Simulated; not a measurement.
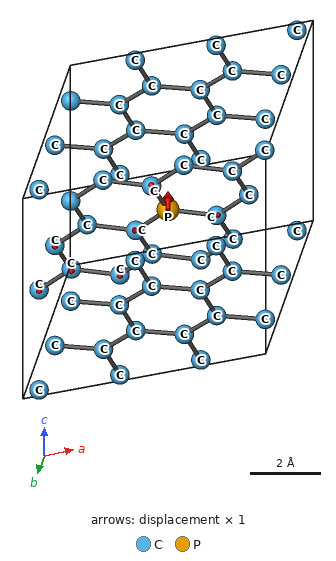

A relaxation of a defect cell of composition PC$_{35}$ (cell charge +1). The starting structure is drawn; red arrows show the displacements, at their true length.

A ball-and-stick model of the cell of the calculation (origin shifted), seen from a free direction.

All numbers below come from DFT, PBE, plane-wave PAW, default files, scalar-relativistic. (plane-wave cutoff 420 eV; k-point mesh 3 × 3 × 3; occupations fermi dirac; smearing width 0.01 eV; no spin polarisation; atoms relaxed in a fixed cell; force threshold 0.03 eV/Å; at most 40 steps)

> Atoms of which element are displaced furthest, and by how much?

Phosphorus: up to 0.64 Å, against 0.19 Å for carbon.

> What happened in the run?

The largest move is that of the P atom, 0.64 Å along +c. By element the largest moves are P 0.64 Å, C 0.19 Å. The cell doesn't change. Some distances before and after: C–P 1.426 → 1.679 Å, C–C 1.426 → 1.395 Å, C–C 1.426 → 1.421 Å. Among the angles between lasting bonds that change: C–P–C 119.9° → 107.2°, C–C–C 119.9° → 127.2°, C–C–C 119.9° → 115.4°. After 8 geometry steps the energy has fallen by 4.855 eV per cell of the calculation. The largest force component goes from 17 to 0.007 eV/Å.

Limits of the set-up: the periodic images lie only 6.8 Å apart, so the values are limited by the cell's size; the cell is charged, on a uniform background, and energies carry no finite-size correction.

The run behind this (36 atoms in its input) needed 4.5 min (wall time) on one thread of Arm Neoverse V1. Launch command: `dft run input.yaml --threads 1 --pin off --max-ram 2560MiB --backend cpu --events-out ev --progress --plain --runs-dir out`. The host was shared, so the time is rough. The program was a development build.
